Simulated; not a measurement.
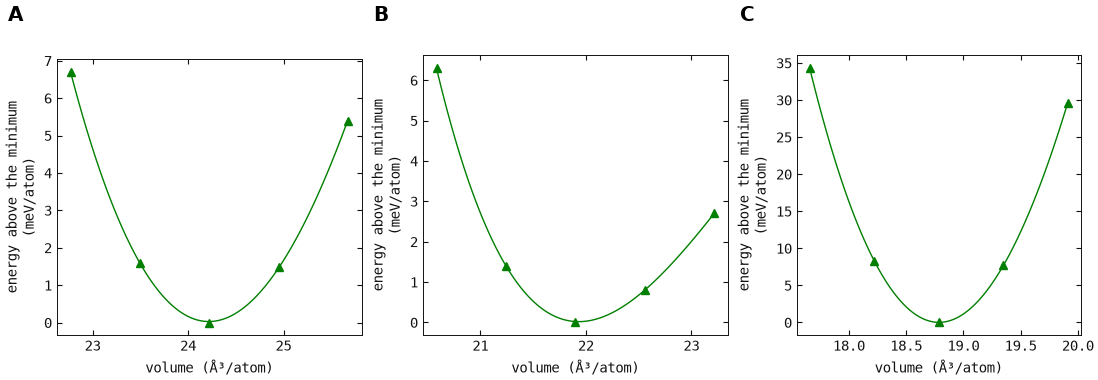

Each panel shows the energy above the minimum against volume for one of these solids: BiBrO, P4/nmm (No. 129); GeS₂, I-42d (No. 122); Ta₂O₅, I4/mmm (No. 139).

How it was computed, with an electronic-structure code: third-order Birch-Murnaghan fit to density functional energies at scaled volumes of the given relaxed cell, shape and atoms relaxed at each volume (as far as symmetry leaves them free); energies count from the fitted minimum; plane waves with PAW datasets, Γ-centred k mesh. Level: r2SCAN, no spin polarisation.

Which panel belongs to which solid?

Answer. A is GeS₂ (energy above the minimum from 0.0 meV/atom to 6.7 meV/atom, V0 24.22 Å³/atom, B0 22 GPa); B is BiBrO (energy above the minimum from 0.0 meV/atom to 6.3 meV/atom, V0 21.93 Å³/atom, B0 16.9 GPa); C is Ta₂O₅ (energy above the minimum from 0.0 meV/atom to 34.3 meV/atom, V0 18.79 Å³/atom, B0 151 GPa).

For BiBrO, limits of the calculation: pressure derivative unusual.

Cost: 15 of the runs behind this (inputs of 6 to 7 atoms) needed 24 s to 2.4 min of wall time each (median 91 s), on 1 to 2 threads of AMD EPYC 9R45 (Zen 5) or Intel Xeon Platinum 8488C (Sapphire Rapids). The hosts were shared, so the times are rough. The program was a development build.
